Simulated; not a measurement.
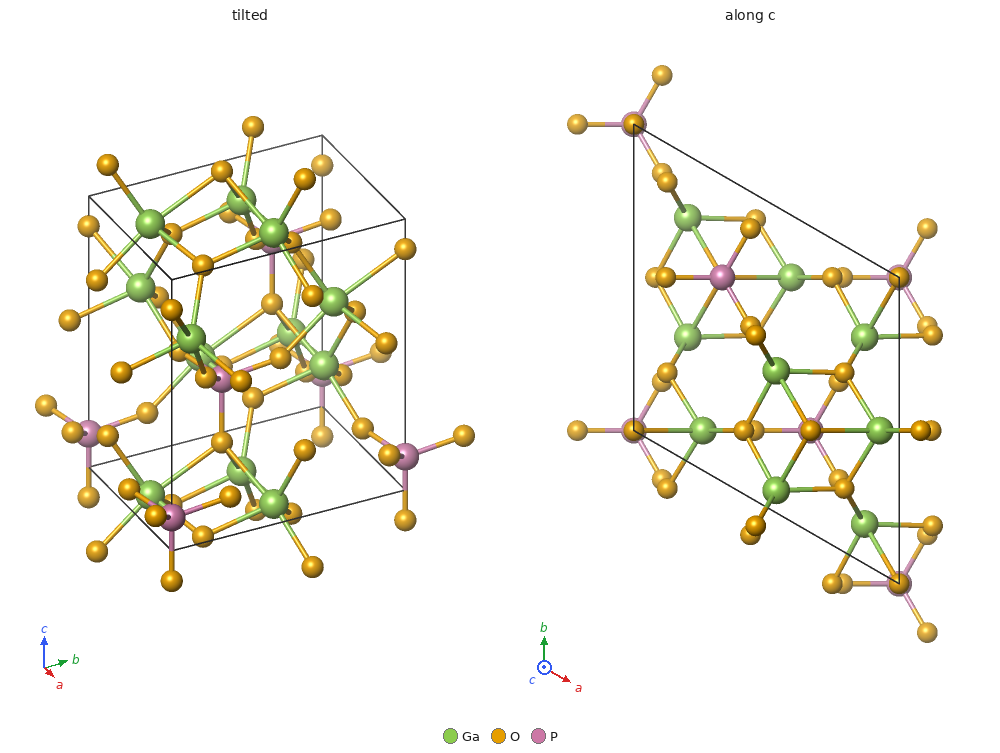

Drawn in the ball-and-stick manner and seen slightly off an axis and along the c axis. The frame is the conventional unit cell; atoms at its boundary are shown with their periodic copies. A few atoms beyond the faces are included. Cell: a = 7.84 Å, b = 7.84 Å, c = 6.71 Å, α = 90.00°, β = 90.00°, γ = 120.00°.

The picture shows a measured structure from the Crystallography Open Database, scaled to 97.8 % of the listed volume; the geometry isn't optimised. It was run through an electronic-structure code as a DFT input.

> State composition, symmetry and coordination.

The formula is Ga₃PO₇. It belongs to space group R3m (No. 160) and has a rhombohedral (trigonal R) lattice. Counting shared atoms by their share gives 9 Ga, 3 P, 21 O, or 33 atoms. Each Ga has five O in a distorted trigonal bipyramidal arrangement at about 1.9 to 2.1 Å. P bonds to four O in a tetrahedral arrangement at about 1.5 to 1.6 Å. O takes three kinds of site: 9b with one Ga and one P in a bent arrangement (about 1.9 Å to Ga, 1.5 Å to P); 3a with three Ga and one P (about 2.1 Å to Ga, 1.6 Å to P); 9b with three Ga in a distorted trigonal planar arrangement at about 1.9 Å. The bonds build a three-dimensional framework.

All computed values are from the program, DFT, PAW plane waves, r2SCAN. Settings: plane waves up to 500 eV, k-points about 0.33 Å⁻¹ apart, Fermi-Dirac smearing of 0.1 eV, no spin polarisation.

> Predict the gap.

An insulator at this level, with a gap of 4.46 eV on the k-mesh.

> State the Bader charges by element.

Ga +2.05 e; P +3.94 e; O -1.55 to -1.31 e.

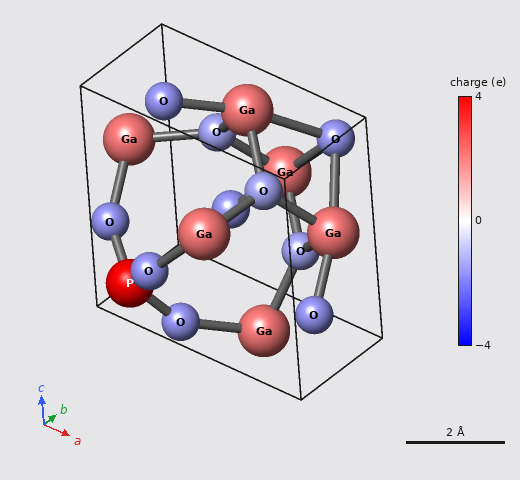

The atoms coloured by those charges. The run's cell of 11 atoms is drawn, so axes and origin can differ from the first picture.

> Can this geometry be taken as optimised?

No. The largest force is 0.49 eV/Å, on O. The pressure is 5.1 GPa, so the cell would expand.

The run behind this (11 atoms in its input) took 1.8 min of wall time on one thread (processor not recorded). The program was a development build.
